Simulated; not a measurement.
System: Te₂W, space group Pmn2_1 (No. 31).

Input file:
```
crystal:
  lattice:
    - [3.4516158802, 0.0, 0.0]
    - [0.0, 6.2661314155, 0.0]
    - [0.0, 0.0, 14.1518158467]
  atoms:
    - { symbol: Te, position: [0.5, 0.7000306011, 0.9049676545] }
    - { symbol: Te, position: [0.0, 0.2999693989, 0.4049676545] }
    - { symbol: Te, position: [0.0, 0.6508193009, 0.6547252265] }
    - { symbol: Te, position: [0.5, 0.3491806991, 0.1547252265] }
    - { symbol: Te, position: [0.5, 0.1565278552, 0.6096710754] }
    - { symbol: Te, position: [0.0, 0.8434721448, 0.1096710754] }
    - { symbol: Te, position: [0.0, 0.1933696248, 0.8600687076] }
    - { symbol: Te, position: [0.5, 0.8066303752, 0.3600687076] }
    - { symbol: W, position: [0.0, 0.4496956492, 0.0146277724] }
    - { symbol: W, position: [0.5, 0.5503043508, 0.5146277724] }
    - { symbol: W, position: [0.5, 0.0937860142, 0.0001395637] }
    - { symbol: W, position: [0.0, 0.9062139858, 0.5001395637] }
basis:
  ecutwfc: 420
kpoints:
  mp_grid: { grid: [10, 6, 4] }
hamiltonian:
  xc: pbesol
scf:
  occupations: { method: fermi_dirac, width: 0.15 }
output:
  eigenvalues: true
phonons:
  method: dfpt
```

Launched with:
```bash
dft run input.yaml --threads 4 --pin off --max-ram 12288MiB --backend cpu --events-out ev --progress --plain --runs-dir out
```

Calculation: harmonic phonon frequencies at the zone centre with atoms at rest in the given cell, without the long-range term of polar modes, the three translations left out, imaginary frequencies are negative; plane waves with PAW datasets, Γ-centred k mesh. Level: PBEsol, no spin polarisation.

- wave cutoff: 420 eV
- k mesh: 10×6×4
- occupations: Fermi–Dirac
- smearing width: 0.15 eV
- pressure: 0 GPa
- phonon method: linear response

What does the calculation give for the zone-centre optical phonon frequencies (the three acoustic modes are left out)?

No frequency is imaginary, so the structure is stable to these displacements (zone-boundary modes weren't tested here). The highest mode lies at 235.4 cm⁻¹.

```csv
frequency (cm⁻¹)
6.0
22.5
22.8
76.2
83.1
87.2
88.5
109.5
109.7
113.5
114.9
115.2
116.8
124.4
128.9
129.1
130.0
131.7
132.2
154.2
154.7
155.1
156.7
161.4
162.0
174.6
175.4
207.8
209.2
210.2
210.5
234.9
235.4
```

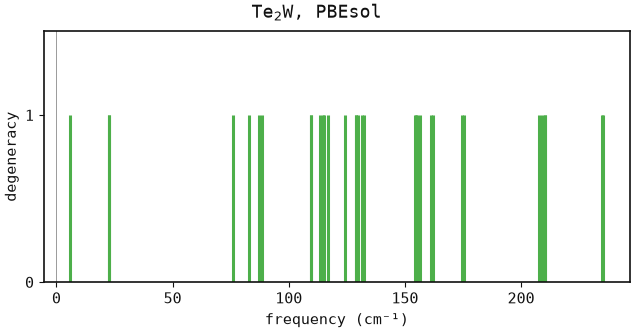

Limits of the calculation: metal sensitive to the k mesh.

Time and hardware: the PBEsol phonon run behind this needed 18 min on 4 threads of Intel Xeon 6975P-C (Granite Rapids), with a peak memory of 7.9 GiB. The host was shared, and the program was a development build.
